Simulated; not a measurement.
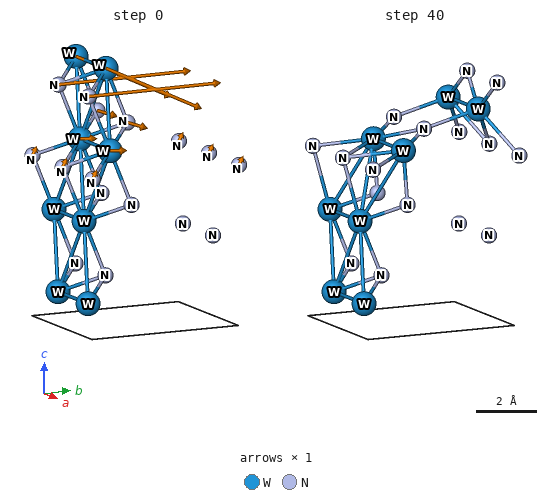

The structure of a slab of composition W$_{2}$N$_{3}$ (cut from the R-3m phase) before (left) and after (right) a constrained relaxation, at one scale. The orange arrows give the displacements, at their true length.

Style: ball-and-stick. Shown: the 2 × 1 repeat of the cell, outlined in the plane, without the vacuum, slightly off an axis.

Case: clean slab, lower half held. The slab is the (1 0 1) face of WN2. 5 atoms are held fixed.

All numbers below come from an electronic-structure code, DFT PBE, scalar-relativistic, plane waves, PAW. Set-up: plane-wave cutoff 420 eV; k-point mesh 10 × 5 × 1; occupations gaussian; smearing width 0.05 eV; no spin polarisation; dipole correction; atoms relaxed in a fixed cell; force threshold 0.03 eV/Å; at most 70 steps.

> What changed between the two?

The run was cut off at its time limit before it had confirmed the relaxation, so the last structure need not be the relaxed one. Over 40 geometry steps the energy falls by 3.347 eV per cell of the calculation. Largest force component: 4.4 eV/Å at the start, 0.17 eV/Å at the end. An N atom moves most: 4.75 Å within the plane. By element the largest moves are N 4.75 Å, W 3.77 Å. The cell stays as it was. Among the contacts that change: N–W 5.556 → 2.279 Å, W–W 5.965 → 2.771 Å, N–W 2.029 → 3.987 Å, W–W 3.018 → 3.702 Å. New bonds form, among them: N–W (5.56 → 2.28 Å). Bonds break, among them: N–W (2.03 → 3.99 Å). Bond angles that change, for instance: W–N–W 96.1° → 132.0°, N–W–N 83.9° → 104.0°, W–N–W 96.1° → 84.3°. Cost: 23 min on 2 threads of Arm Neoverse V2 (shared host), peak memory 1 GiB.
